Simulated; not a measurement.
Al (Im-3m, No. 229): the end point of a relaxation with the program, DFT r2SCAN, scalar-relativistic, plane waves, PAW.

Space group Im-3m (No. 229). a = 3.189 Å, b = 3.189 Å, c = 3.189 Å, α = 90.00°, β = 90.00°, γ = 90.00°
```csv
atom,site,symmetry,x,y,z
Al,2a,m-3m,0.0000,0.0000,0.0000
```

What will a HAADF-like image along [110] show? The image is simulated as a sum over atoms of Z^1.8, blurred by a 0.97 Å probe (no channelling). The probe carries 25 % of its weight in a tail 2.5 times as wide. The display is stretched by a gamma of 0.65; percentages refer to the linear signal. Shot noise was added.

Answer. The columns repeat on a rectangular net of 1.59 × 2.26 Å (plane group p2mm). All columns are alike (Al). The shortest distance between visible columns is 1.59 Å in projection. Along the beam the structure repeats every 4.51 Å (by the cell; the image doesn't show it).

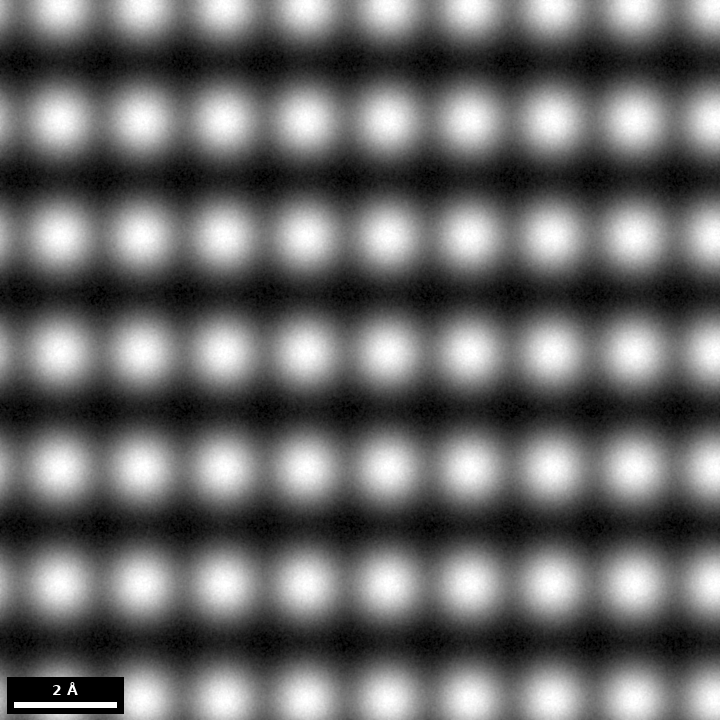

The simulated image.

The r2SCAN cell relaxation behind this took 25 s of wall time on one thread (processor not recorded). The program was a development build.
